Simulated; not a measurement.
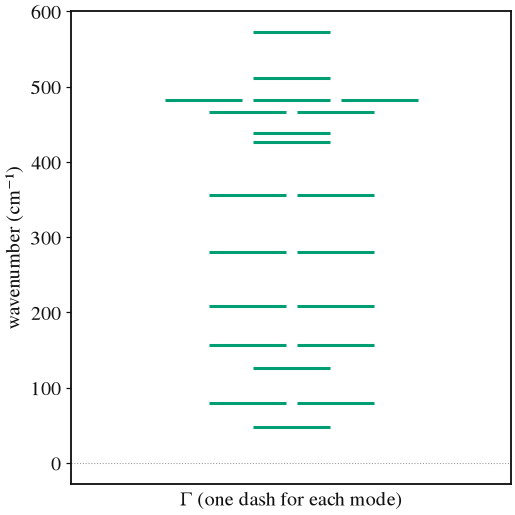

The picture above shows the zone-centre optical phonon frequencies (the three acoustic modes are left out) for ZnO, space group P4_2/mnm (No. 136).

The given structure:
```xyz
8
Lattice="5.5159 0.0000 0.0000 0.0000 5.5159 0.0000 0.0000 0.0000 3.2399" Properties=species:S:1:pos:R:3 pbc="T T T"
Zn    1.0036    1.0036    1.6199
Zn    4.5122    4.5122    1.6199
Zn    3.7616    1.7543    0.0000
Zn    1.7543    3.7616    0.0000
O     4.5125    1.0033    1.6199
O     1.0033    4.5125    1.6199
O     3.7613    3.7613    0.0000
O     1.7546    1.7546    0.0000
```

Calculation: harmonic phonon frequencies at the zone centre with atoms at rest in the given cell, without the long-range term of polar modes, the three translations left out, imaginary frequencies are negative; plane waves with PAW datasets, Γ-centred k mesh. Level: PBEsol, no spin polarisation.

wave cutoff 420 eV; k mesh 6×6×8; occupations fixed; pressure 0 GPa; phonon method linear response.

This calculation gives: highest mode 572.3 cm⁻¹ and lowest optical mode 48.2 cm⁻¹.

Now the level changes from PBEsol to LDA, and the cell is that level's own (11.85 against 12.32 Å³/atom). Predict the effect.

The highest mode rises from 572.3 to 595.2 cm⁻¹ (+4.0 %) and the lowest optical mode falls from 48.2 to 47.2 cm⁻¹ (−2.1 %).

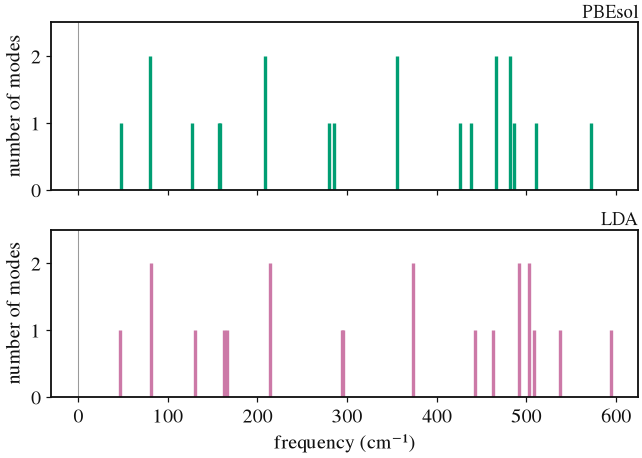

The two results together.

For both, limits of the calculation: response not fully shown to be converged on the k mesh.

Wall-clock times: PBEsol phonon run, 10 min; LDA phonon run, 11 min. They ran on 2 threads of Intel Xeon at 2.5 GHz (Skylake/Cascade Lake). Launch command: `dft run input.yaml --threads 2 --pin off --max-ram 7168MiB --backend cpu --events-out ev --progress --plain --runs-dir out`. The times give a sense of scale, and aren't a controlled comparison. The hosts were shared, and the program was a development build.
